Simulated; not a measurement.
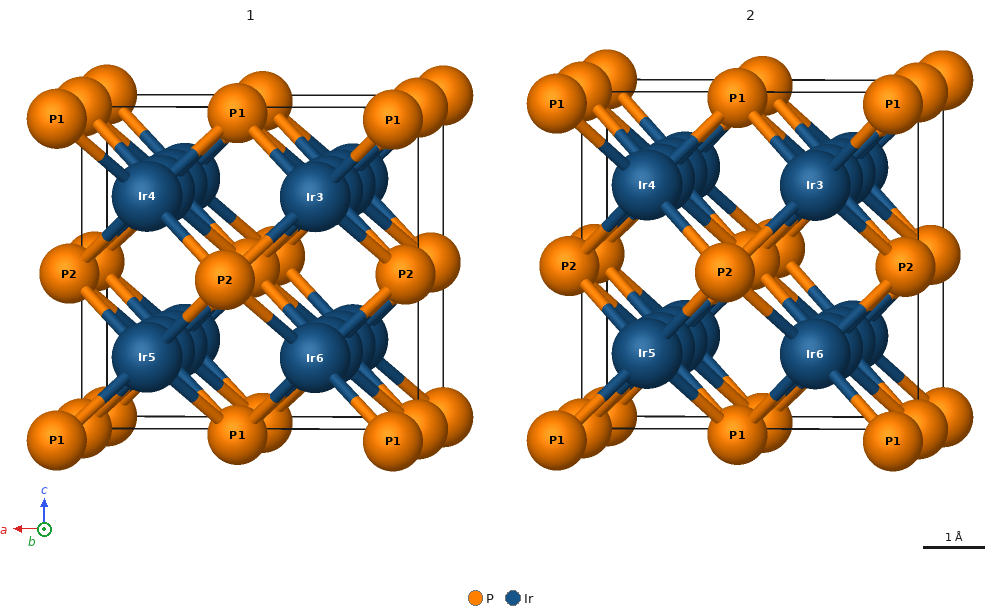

Two geometries of crystalline PIr2 (set up in Fm-3m): one is the relaxed structure, the other was perturbed away from it. The picture is a ball-and-stick view of the conventional cell (2 times the calculation's cell), repeated 1 × 2 × 1 with one cell outlined, seen from a free direction. Lengths and directions refer to the drawn axes.

The calculation used DFT PBE, scalar-relativistic, plane waves, PAW. Set-up: plane-wave cutoff 420 eV; k-point mesh 10 × 10 × 6; occupations gaussian; smearing width 0.1 eV; no spin polarisation.

**Which one is perturbed?**

Structure 1 is the perturbed one. Strain along c alone, −4.5 %, is applied. Symmetry leaves the atoms no freedom, so this is a single point. Some distances before and after: Ir–P 2.419 → 2.383 Å. The space group (tolerance 0.01 Å) goes from Fm-3m (No. 225) to I4/mmm (No. 139). The energy rises by 59.1 meV per atom. Pressure: 0.1 GPa before, 15.1 GPa after. The principal stresses (compression positive) are 31.7 GPa along c and 6.9 GPa across it. All forces vanish by symmetry.

Run times: of two of the runs behind this (PBE single point; inputs of 6 atoms), the shorter took 16 s of wall time and the longer 19 s, on one thread (processor not recorded). The program was a development build.
